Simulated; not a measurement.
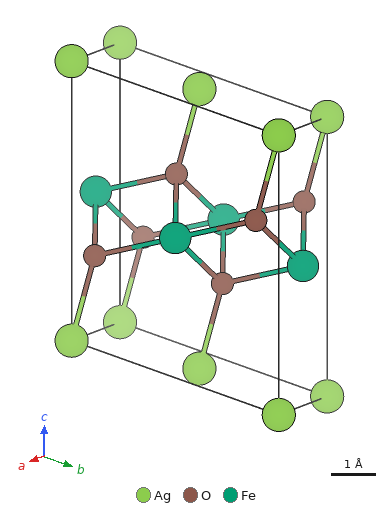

A ball-and-stick rendering, viewed slightly off an axis. The lines enclose the cell (the run's own, in a reduced setting); boundary atoms appear with their images.

```xyz
8
Lattice="3.0615 0.0000 0.0000 0.0000 -5.3026 0.0000 0.0000 1.7675 -6.2423" Properties=species:S:1:pos:R:3 pbc="T T T"
Ag    0.0000    0.0000    0.0000
Ag    1.5307   -2.6513    0.0000
O     0.0000   -3.5351   -4.1599
O     1.5307   -0.8838   -4.1599
O     1.5307   -2.6513   -2.0824
O     0.0000    0.0000   -2.0824
Fe    1.5307   -4.4188   -3.1211
Fe    0.0000   -1.7675   -3.1211
```

Method used: unnamed code, DFT, PAW plane waves, r2SCAN. It ran with plane-wave cutoff 500 eV, k-points about 0.34 Å⁻¹ apart, cold smearing of 0.12 eV, collinear spins.

**Where do the moments sit, and how are they aligned?**

In the lowest state found: antiferromagnetic (within this cell). Site moments: 1 Fe +3.9 μB and 1 Fe −3.9 μB. The net spin moment of the whole cell is 0.0 μB.

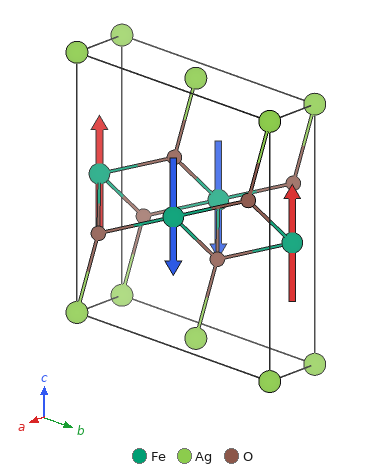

Arrows are the site magnetic moments above 0.25 μB (those induced on non-metal atoms are left out); longer means larger, and red and blue are up and down (without spin-orbit coupling the axis itself is arbitrary).

What is drawn is a structure as deposited in the Crystallography Open Database, scaled to 102.2 % of the listed volume; it hasn't been relaxed. It was run through an electronic-structure code as a DFT input.

The run behind this (8 atoms in its input) took 5.1 min of wall time on one thread (processor not recorded). The program was a development build.
